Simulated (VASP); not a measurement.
# Rh: 7 runs along one coordinate

System: Rh (1 atom in the cell).
Method: Kohn-Sham DFT of a periodic cell, PBE, VASP PAW PBE potentials, recommended, no spin polarisation (VASP 6.6.1).

The 7 runs differ only in the geometry, by an even scaling of the cell at fixed fractional positions. The structure derives from an entry of the Crystallography Open Database.

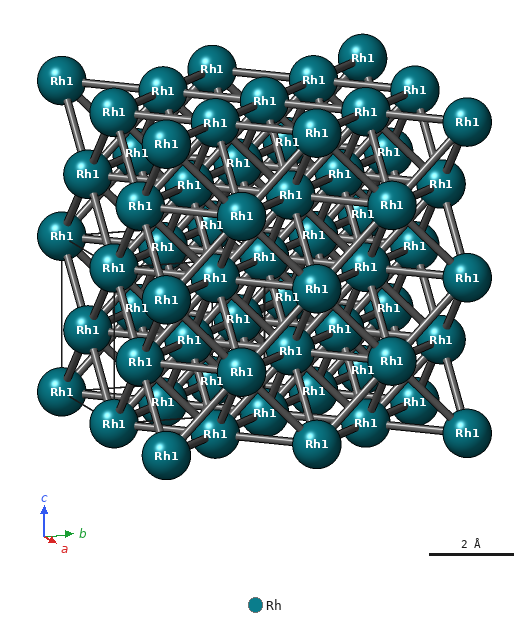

Figure 1. The structure of run 4 (ball-and-stick view of the cell 4 times as large as that of the calculation, set on its symmetry axes, repeated 2 × 2 × 2, seen slightly off an axis; atoms are numbered from 1 in the order of the input).

## INCAR of run 4
```
SYSTEM = Rh
PREC = Accurate
ENCUT = 520
EDIFF = 1E-7
ISMEAR = -1
SIGMA = 0.05
LREAL = .FALSE.
LASPH = .TRUE.
NELM = 60
ALGO = Normal
ISIF = 2
LWAVE = .FALSE.
LCHARG = .FALSE.
GGA = PE
NBANDS = 14
```

## KPOINTS of run 4
```
Automatic mesh
0
G
  12 12 12
  0 0 0
```

## POSCAR of run 4
```
Rh
1.0
    0.0000000000      1.8978500000      1.8978500000
    1.8978500000      0.0000000000      1.8978500000
    1.8978500000      1.8978500000      0.0000000000
Rh
1
Direct
    0.0000000000      0.0000000000      0.0000000000
```

Command:
```bash
cat potpaw_PBE.64/Rh_pv/POTCAR > POTCAR
mpirun -np 1 vasp_std > vasp.out
```

Lattice vectors (Å) and fractional positions of run 4:
```
   0.000000    1.897850    1.897850
   1.897850    0.000000    1.897850
   1.897850    1.897850    0.000000
Rh  0.000000  0.000000  0.000000
```

Run 3 has the same physical settings and fractional positions; its lattice vectors (Å) are:
```
   0.000000    1.885112    1.885112
   1.885112    0.000000    1.885112
   1.885112    1.885112    0.000000
```

## Results, with one run withheld

| run | volume per atom (Å³) | free energy per atom, from the lowest run given (meV) | pressure (GPa) |
| --- | --- | --- | --- |
| 1 | 12.851 | 97.15 | 28.64 |
| 2 | 13.125 | 55.03 | 20.68 |
| 3 | 13.398 | ? | ? |
| 4 | 13.671 | 7.82 | 7.32 |
| 5 | 13.945 | 0.00 | 1.76 |
| 6 | 14.218 | 1.14 | −3.17 |
| 7 | 14.492 | 10.18 | −7.54 |

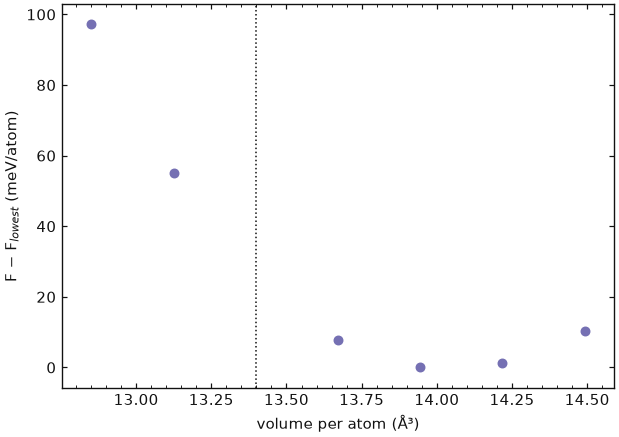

Figure 2. Free energy per atom of the runs given; the dotted line marks run 3.

Estimate the energy of run 3 from the others.

A cubic polynomial in V^(−2/3) (the Birch–Murnaghan form), fitted to the 6 runs given, misses them by at most 0.04 meV per atom. With x = V^(−2/3) − 0.17469 Å⁻², it reads F = 6.7347 + 5067.1 x + 8.8558e+05 x² + 2.7299e+06 x³ (meV per atom). At run 3 it gives 25.77 meV per atom, and the run itself gives 25.73. The slope of the fit gives a pressure −dF/dV of 13.70 GPa there, and the run prints 13.60 GPa. The two needn't agree exactly: the fit is approximate, and the printed stress carries an error of its own. The fit has its minimum at 14.044 Å³ per atom, where V d²F/dV² gives 258 GPa: the bulk modulus at this level, since symmetry fixes the shape and the positions.

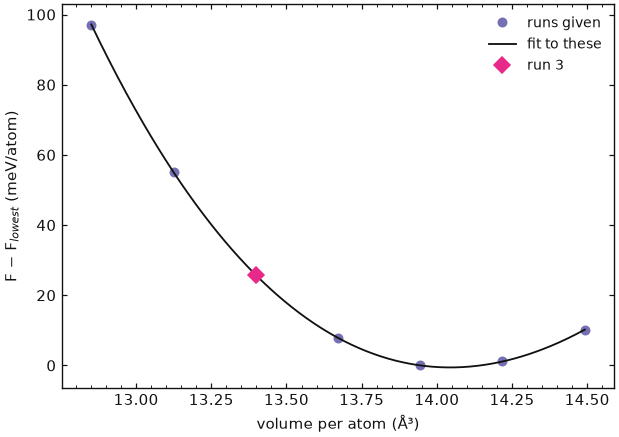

Figure 3. The fit and the withheld run.

## OSZICAR and lines of OUTCAR (run 3)
```
N       E                     dE             d eps       ncg     rms          rms(c)
DAV:   1     0.123275637623E+03    0.12328E+03   -0.89406E+03  2024   0.116E+03
DAV:   2    -0.609777718598E+01   -0.12937E+03   -0.12362E+03  2208   0.345E+02
DAV:   3    -0.773523556039E+01   -0.16375E+01   -0.16351E+01  2418   0.425E+01
DAV:   4    -0.774120632606E+01   -0.59708E-02   -0.59706E-02  2256   0.263E+00
DAV:   5    -0.774125663387E+01   -0.50308E-04   -0.50306E-04  2376   0.212E-01    0.108E+01
DAV:   6    -0.726253299844E+01    0.47872E+00   -0.75674E-01  2112   0.123E+01    0.388E+00
DAV:   7    -0.724295285498E+01    0.19580E-01   -0.19954E-02  2334   0.182E+00    0.175E+00
DAV:   8    -0.723930204316E+01    0.36508E-02   -0.34517E-03  2124   0.794E-01    0.237E-01
DAV:   9    -0.723914640993E+01    0.15563E-03   -0.80629E-05  2106   0.123E-01    0.114E-02
DAV:  10    -0.723914692653E+01   -0.51660E-06   -0.30060E-06  2304   0.221E-02    0.331E-03
DAV:  11    -0.723914715559E+01   -0.22906E-06   -0.28038E-07  2224   0.732E-03    0.712E-04
DAV:  12    -0.723914711747E+01    0.38116E-07   -0.68181E-09  1056   0.120E-03
   1 F= -.72391471E+01 E0= -.72351425E+01  d E =-.800923E-02
[... from OUTCAR:]
  free energy    TOTEN  =        -7.23914712 eV
  energy without entropy =       -7.23113789  energy(sigma->0) =       -7.23514250
 E-fermi :  12.3941     XC(G=0): -14.2023     alpha+bet :-19.2775
  free  energy   TOTEN  =        -7.2391471175 eV
  energy  without entropy=       -7.2311378868  energy(sigma->0) =       -7.23514250
```

Wall times: PBE single point, 6.9 s; PBE equation of state (6 runs), 12 to 16 s each. They ran on one MPI rank of Intel Xeon Platinum 8559C (Emerald Rapids). This isn't a like-for-like benchmark. The hosts were shared with other jobs, which can slow a run.
